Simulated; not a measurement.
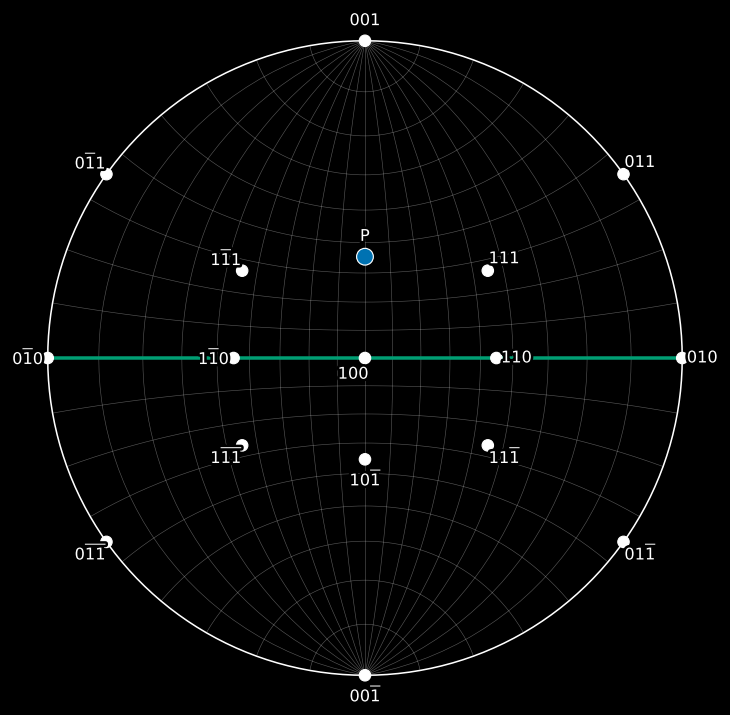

For MgCdTe₂, coordinates from a relaxation with the program, DFT PBE, scalar-relativistic, plane waves, PAW: stereographic projection of plane normals (upper hemisphere) centred on (1 0 0). The drawing is computed from the coordinates (standard cell, symmetry found to 0.002 Å).

a = 4.650 Å, b = 4.650 Å, c = 6.538 Å, α = 90.00°, β = 90.00°, γ = 90.00°.

Question: Index the pole marked P.

Answer: P is (1 0 1), 35.4° from the centre.

Question: Which zone does the coloured great circle trace?

Answer: The zone [0 0 1]: its poles satisfy l = 0.

Question: What is the angle between the normals of (0 0 1) and (0 −1 0), and what are their d_hkl = 1/|g|?

Answer: 90.0°; d = 6.538 Å and 4.650 Å.

Run time: the PBE cell relaxation behind this (4 atoms in its input) took 2.6 min of wall time on one thread of Arm Neoverse N1. The host was shared, and the program was a development build.
